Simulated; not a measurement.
Run report: SrO, geometry relaxation (part 1 of 2)

The run: geometry relaxation of SrO (Fm-3m, 2 atoms in the cell). Method and program: DFT PBEsol, scalar-relativistic, plane waves, PAW, no spin polarisation.

The structure derives from an entry of the Crystallography Open Database. Figures and captions count atoms from 1; the log counts them from 0 in places.

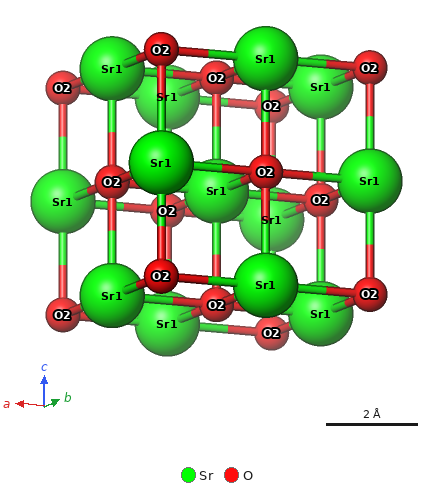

**Figure 1.** The starting structure (ball-and-stick view of the cell 4 times as large as that of the calculation, set on its symmetry axes, seen at an oblique angle; atoms are numbered from 1 in the order of the input). Near neighbours in the crystal (not all of them lie inside the picture): Sr has 6 O at 2.56 Å; O has 6 Sr at 2.56 Å.

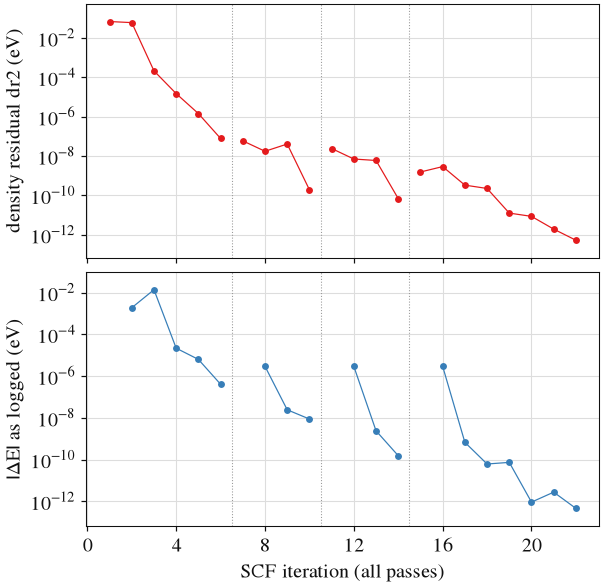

**Figure 2.** Convergence of the self-consistent field: density residual dr2 and size of the energy change against the SCF iteration. The dotted lines part the SCF passes of the relaxation: geometry steps, rejected trials and re-solves on a re-selected basis. The passes take 6, 4, 4 and 8 iterations.

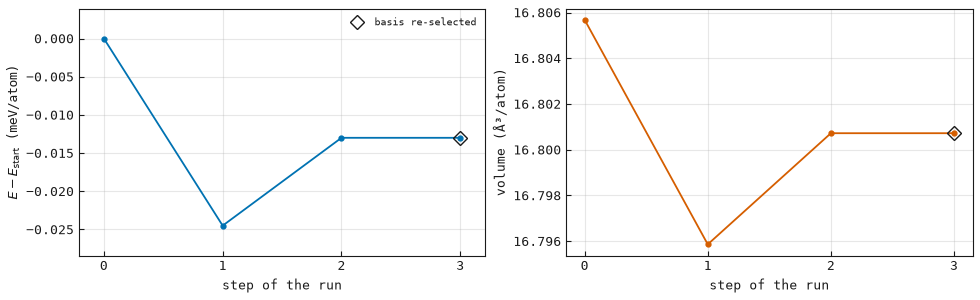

**Figure 3.** Progress of the relaxation, step by step (the first geometry is step 0 here and step 1 in the log). The energy falls by next to nothing (0.0 meV per atom) in 2 geometry steps. All forces vanish by symmetry, so only the cell relaxes. The pressure goes from −0.03 to 0.00 GPa. No atom moves by more than 0.005 Å. The lattice vectors keep their values. The space group stays Fm-3m (No. 225). A last SCF at the same geometry on a re-selected plane-wave basis shifts the energy by next to nothing (0.0 meV per atom).

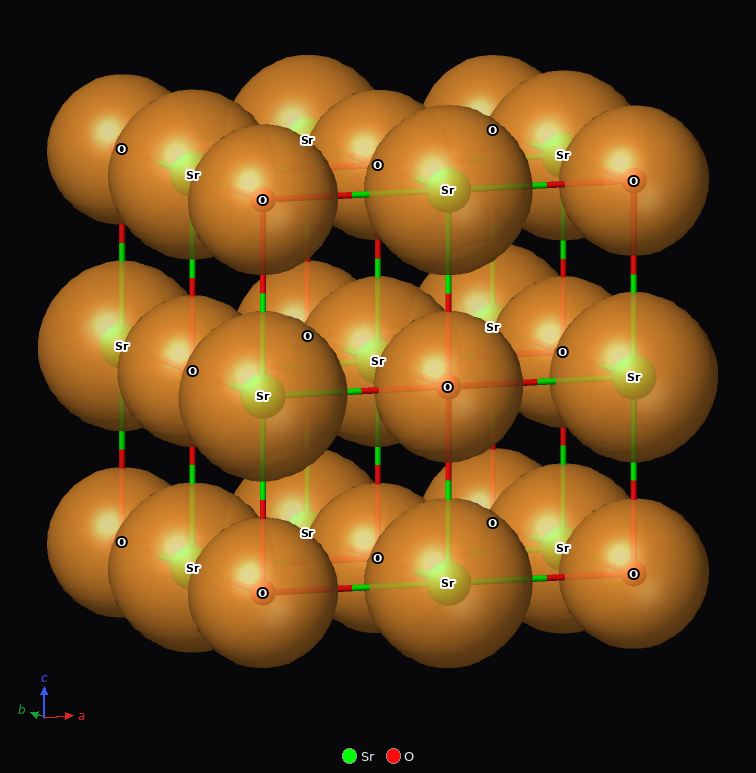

**Figure 4.** Isosurface of the valence charge density (pseudo) at 0.4 e/Å³ (orange), seen slightly off an axis. Sticks mark near contacts. The outline is the cell set on symmetry axes. At this value the density breaks into separate islands; it holds about 80 % of the electrons treated as valence (semicore included). It is pinched off along the Sr–O (2.56 Å) contacts. On the grid the lowest density along these lines, outside the cores, is 0.24 e/Å³ (Sr–O, 2.56 Å). The fields are those of the smooth PAW valence density.

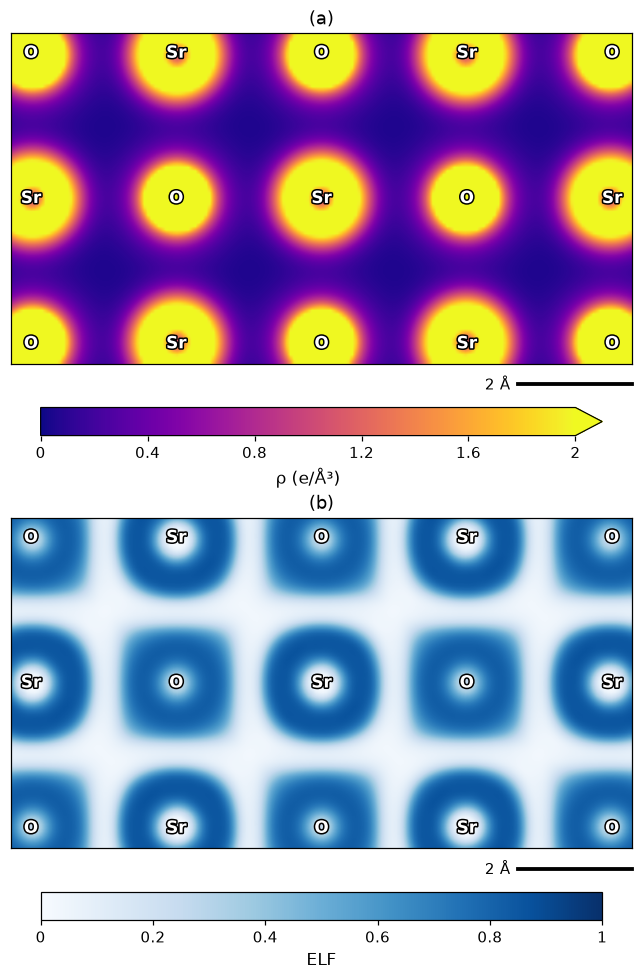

**Figure 5.** (a) valence pseudo-density; (b) ELF on the (100) plane of the conventional cell. Sr–O (2.56 Å): ρ at the midpoint is about 0.24 e/Å³; the ELF is about 0.10 at the midpoint (a largely ionic contact). Away from the nuclei the density in this plane falls to 0.06 e/Å³ at its lowest. The strong features right at Sr lie inside the PAW spheres (semicore, d or f shells) and say nothing about bonding.

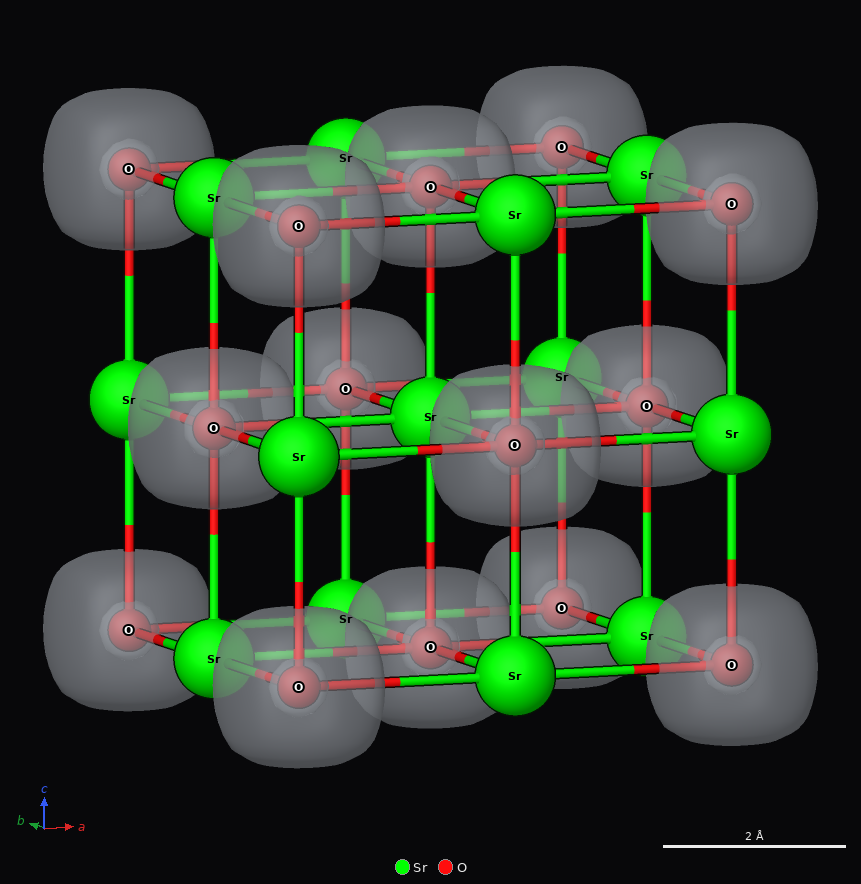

**Figure 6.** Isosurface of the electron localisation function at 0.65 (grey), seen slightly off an axis. Core shells and regions of very low density are left out. Sticks mark near contacts. The outline is the cell set on symmetry axes. Values along some short contacts: Sr–O (2.56 Å): the ELF is about 0.10 at the midpoint (two separate closed shells).

The input that produced these results follows, with the program's output.

## Input file
```yaml
crystal:
  lattice:
    - [0.0, 2.5614471263, 2.5614471263]
    - [2.5614471263, 0.0, 2.5614471263]
    - [2.5614471263, 2.5614471263, 0.0]
  atoms:
    - { symbol: Sr, position: [0.5, 0.5, 0.5] }
    - { symbol: O, position: [0.0, 0.0, 0.0] }
basis:
  ecutwfc: 420
kpoints:
  mp_grid: { grid: [8, 8, 8] }
hamiltonian:
  xc: pbesol
scf:
  occupations: { method: fixed }
output:
  forces: true
  stress: true
  eigenvalues: true
  write_density: true
  write_potential: true
  elf: true
  volumetric_format: npy
relax:
  adjacent_minimum: "off"
  f_tol: 0.001
  max_steps: 60
  cell: { stress_tol: 0.01 }
```

Launched with:
```bash
dft run input.yaml --threads 2 --pin off --max-ram 5120MiB --backend cpu --events-out ev --progress --plain --runs-dir out
```

## What the program printed
```
Engine: dft, x86_64-unknown-linux-gnu
Pseudopotentials: kind: paw
Pseudopotential: Sr, paw, valence charge 10, recommended cutoff 420 eV (normal), Sr.paw
Pseudopotential: O, paw, valence charge 6, recommended cutoff 420 eV (normal), O.paw
Functional definition: PBEsol
  exchange = pbesol_x
  correlation = pbesol_c
Crystal: 2 atoms, lattice volume = 33.611 Å³
Basis set: ecut = 420 eV, 645 PW (Γ), exchange–correlation on 50×50×50 points (8 copies of the dense FFT grid, shifted against one another)
Bands: 12, of which v1, the nominal top of the filled ones, is band 8 counted from 1 (7 counted from 0)
Symmetry: 48 space group operations
Space group: Fm-3m (ITA 225), of the structure as read, at distance tolerance 3.2e-5 Å
k-points: 29 of 512
Non-local potential: Sr, projectors of the file, l = 0: 3, l = 1: 2, l = 2: 2
Non-local potential: O, projectors of the file, l = 0: 2, l = 1: 2, l = 2: 1
PAW form: soft (Blöchl's): semilocal exchange-correlation on the pseudo side does not see the compensation charge
PAW frozen core: Sr, regenerated for the run's functional, and the local potential with it (the file was generated under x = pbe(κ = 0.804, μ = 0.2195149727645171), c = pbe(β = 0.06672455060314922))
PAW frozen core: O, regenerated for the run's functional, and the local potential with it (the file was generated under x = pbe(κ = 0.804, μ = 0.2195149727645171), c = pbe(β = 0.06672455060314922))
PAW one-centre angular grid: Sr, 110 points (default); XC on 64 Gauss nodes
PAW one-centre angular grid: O, 110 points (default); XC on 64 Gauss nodes
Initial density: superposition of atomic densities (neutral atoms: chi_scale 0, normalization atom), corrected by the library's trained network
Initial wavefunctions: pseudopotential atomic-orbital guess
Functional: x = pbesol(κ = 0.804, μ = 0.12345679012345678), c = pbesol(β = 0.046)
SCF iter   1: F=—  HF=-4056.131009 eV  |F-HF|=—  |Δ(HF+E_count)|=         —  Δρ=1.45e-2  dr2=6.74e-2  ethr=1.77e-3  ⟨swp⟩=5.8  Hψ=2227  notcnv=0  defer=51
preconditioner: auto → none  [insulator: Δε(μ)=2.957 eV  Ē_g=16.045 eV  n_scr=8 (ndim 8)  ℏωp=24.0 eV  f_vac=0.000  ε∞_Penn≈3.2]
SCF iter   2: F=—  HF=-4056.129145 eV  |F-HF|=—  |Δ(HF+E_count)|=   1.86e-3  Δρ=1.41e-2  dr2=5.94e-2  ethr=4.21e-4  ⟨swp⟩=2.0  Hψ=776  notcnv=0  defer=55
SCF iter   3: F=—  HF=-4056.115515 eV  |F-HF|=—  |Δ(HF+E_count)|=   1.36e-2  Δρ=8.45e-4  dr2=2.10e-4  ethr=3.71e-4  ⟨swp⟩=2.0  Hψ=487  notcnv=0  defer=49
SCF iter   4: F=—  HF=-4056.115536 eV  |F-HF|=—  |Δ(HF+E_count)|=   2.15e-5  Δρ=3.44e-4  dr2=1.47e-5  ethr=1.31e-6  ⟨swp⟩=2.0  Hψ=588  notcnv=0  defer=56
SCF iter   5: F=—  HF=-4056.115543 eV  |F-HF|=—  |Δ(HF+E_count)|=   6.24e-6  Δρ=7.26e-5  dr2=1.42e-6  ethr=9.21e-8  ⟨swp⟩=2.0  Hψ=576  notcnv=0  defer=30
SCF iter   6: F=-4056.115542 eV  HF=-4056.115542 eV  |F-HF|=5.70e-8  |Δ(HF+E_count)|=   4.03e-7  Δρ=1.78e-5  dr2=7.74e-8  ethr=6.25e-10  ⟨swp⟩=11.2  Hψ=3085  notcnv=0
SCF 1 converged in 6 iterations: F = -4056.115542 eV  dr2 = 7.74e-8
  greatest PAW one-centre occupation: 0.987 electrons in one spin orbital (limit 2), on the Sr atom at site 0 (counted from 0), in its partial waves of l = 0
relax step   1: F+E_penalty+E_count = -4056.11554212 eV  Δ(F+E_penalty+E_count) = +0.000e0 eV  max|allowed force component| = 6.324e-29 eV/Å  Δτ_max = 0.0000 Å  P = -0.029 GPa  Ω = 33.611 Å³  (6 SCF iters, dr2 threshold 1.00e-7 eV, accepted)
Crystal: 2 atoms, lattice volume = 33.592 Å³
Initial density: handed on by an earlier stage of this run
Initial wavefunctions: those handed on with the density
iter 1 solved again at ethr=2.74e-10 eV; its pass at ethr=3.10e-3 eV (dr2=4.38e-8 eV) is discarded
```
